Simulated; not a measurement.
# MoSe2: the cost of one run

Program: the Python package of the program. Level of theory: DFT PBE, plane waves, PAW. These are calculated values, not measurements.

The COD entry's cell or inner coordinates are ideal or old and differ from later refinements, so a difference from it is no clean test against experiment.

### Step 1. The system

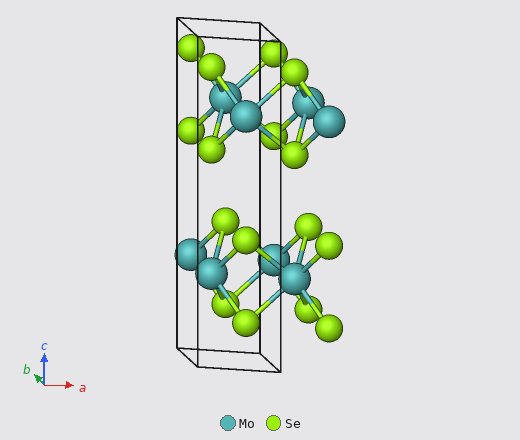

The starting structure, viewed slightly off an axis; molybdenum teal, selenium green. 2×2×1 cells are drawn. Atoms on cell faces are repeated.

The script holds or builds the structure itself.

### Step 2. The script

mose2_bands.py reads:

```python
# -*- coding: utf-8 -*-
'''Bands of MoSe2 along a path through the zone.'''

from dataclasses import dataclass
from pathlib import Path
import warnings

import dft as az
from ase.data import atomic_numbers
import matplotlib.pyplot as plt
import numpy as np
import spglib


@dataclass(frozen=True)
class Options:
    sigma: float = 0.1
    mesh: tuple[int, ...] = (9, 9, 2)
    n_empty: int = 6


cfg = Options()

warnings.simplefilter('ignore', az.DeckWarning)

vectors = np.array([
    [3.288, 0.0, 0.0],
    [-1.644, 2.847492, 0.0],
    [0.0, 0.0, 12.9],
])
mose2 = (
    az.Lattice.of(vectors)
    .atom('Mo', (1 / 3, 2 / 3, 0.25))
    .atom('Mo', (2 / 3, 1 / 3, 0.75))
    .atom('Se', (1 / 3, 2 / 3, 0.625))
    .atom('Se', (2 / 3, 1 / 3, 0.125))
    .atom('Se', (1 / 3, 2 / 3, 0.875))
    .atom('Se', (2 / 3, 1 / 3, 0.375))
)

# vertices of the path, as fractions of the reciprocal vectors
path = [
    ('G', (0.0, 0.0, 0.0)),
    ('M', (0.5, 0.0, 0.0)),
    ('K', (0.33333, 0.33333, 0.0)),
    ('G', (0.0, 0.0, 0.0)),
    ('A', (0.0, 0.0, 0.5)),
    ('L', (0.5, 0.0, 0.5)),
]
job = mose2.calculation()
job = job.functional(az.Functional.PBE).occupations(az.OccupationsMethod.COLD, width=cfg.sigma)
job = job.kpoints(*cfg.mesh)
job = job.pseudopotentials('paw').band_structure([point for _, point in path], intervals=8)
job = job.scf(extra_bands=cfg.n_empty).density()
job = job.potential()
job = job.electron_localization_function().output_files(volumetric_format='npy')
out = job.run(threads=1)
data = out.report

energy = data['free_energy_ev']
print('MoSe2: {:.6f} eV = {:.6f} Ry = {:.6f} Ha'.format(energy, energy / 13.605693, energy / 27.211386))
print('Fermi level {:.4f} eV, {} k-points, {} symmetry operations'.format(data['fermi_energy_ev'], data['n_kpoints'], data['n_symmetry_ops']))

spg_cell = (out.lattice.cell_ang, [s.position_frac for s in out.lattice.sites], [atomic_numbers[s.symbol] for s in out.lattice.sites])
# the group found depends on the tolerance
for tolerance in (1e-5, 1e-3, 1e-1):
    print(f'symprec {tolerance:g} A: {spglib.get_spacegroup(spg_cell, symprec=tolerance)}')
print('operations used by the run:', data['n_symmetry_ops'])

folder = Path(out.write_results('fields'))
print('densities in e/A^3, potentials in eV, ELF without unit')
for name in sorted(p.name for p in folder.glob('*.npy')):
    field = np.load(folder / name)
    print(f'{name:16s} {str(field.shape):16s} min {field.min():10.4f}  mean {field.mean():10.4f}  max {field.max():10.4f}')

bands = out.band_structure()
fermi = bands.fermi_energy_ev
print(f'zero of the bands: {fermi:.3f} eV, the Fermi level found on the SCF mesh')
reciprocal = 2 * np.pi * np.linalg.inv(out.lattice.cell_ang).T
steps = np.linalg.norm(np.diff(bands.kpoints_frac @ reciprocal, axis=0), axis=1)
distance = np.concatenate([[0], np.cumsum(steps)])
fig, ax = plt.subplots(figsize=(5, 4))
for channel, colour in zip(bands.channels, ('C0', 'C3')):
    ax.plot(distance, channel.eigenvalues_ev - fermi, colour, lw=1)
ax.set_xticks(distance[::8], [label for label, _ in path])
ax.set(ylim=(-8, 8), ylabel='E - E_F (eV)', xlim=(0, distance[-1]))
ax.grid(axis='x')
fig.savefig('bands.png', dpi=100)
first = bands.channels[0].eigenvalues_ev - fermi
near = np.argsort(np.abs(first.mean(axis=0)))[:4]
for band in sorted(near):
    print(f'band {band + 1}: {first[:, band].min():.3f} to {first[:, band].max():.3f} eV')
```

### Step 3. The calls as engine input

The engine receives this input:

```yaml
crystal:
  lattice:
    - [3.288, 0.0, 0.0]
    - [-1.644, 2.847492, 0.0]
    - [0.0, 0.0, 12.9]
  atoms:
    - { symbol: Mo, position: [0.3333333333333333, 0.6666666666666666, 0.25] }
    - { symbol: Mo, position: [0.6666666666666666, 0.3333333333333333, 0.75] }
    - { symbol: Se, position: [0.3333333333333333, 0.6666666666666666, 0.625] }
    - { symbol: Se, position: [0.6666666666666666, 0.3333333333333333, 0.125] }
    - { symbol: Se, position: [0.3333333333333333, 0.6666666666666666, 0.875] }
    - { symbol: Se, position: [0.6666666666666666, 0.3333333333333333, 0.375] }
kpoints:
  mp_grid:
    grid: [9, 9, 2]
  band_path:
    path:
      - [0.0, 0.0, 0.0]
      - [0.5, 0.0, 0.0]
      - [0.33333, 0.33333, 0.0]
      - [0.0, 0.0, 0.0]
      - [0.0, 0.0, 0.5]
      - [0.5, 0.0, 0.5]
    npoints: 8
hamiltonian:
  xc: pbe
  pseudopotentials:
    kind: paw
scf:
  n_extra_bands: 6
  occupations:
    method: cold
    width: 0.1
output:
  write_density: true
  write_potential: true
  volumetric_format: npy
  elf: true
```

### Step 4. Launch

Launch:

```sh
python mose2_bands.py
```

What time and memory should one allow on 1 thread of Arm Neoverse V1, shared host?

About 15 s, with a peak of 0.55 GiB.
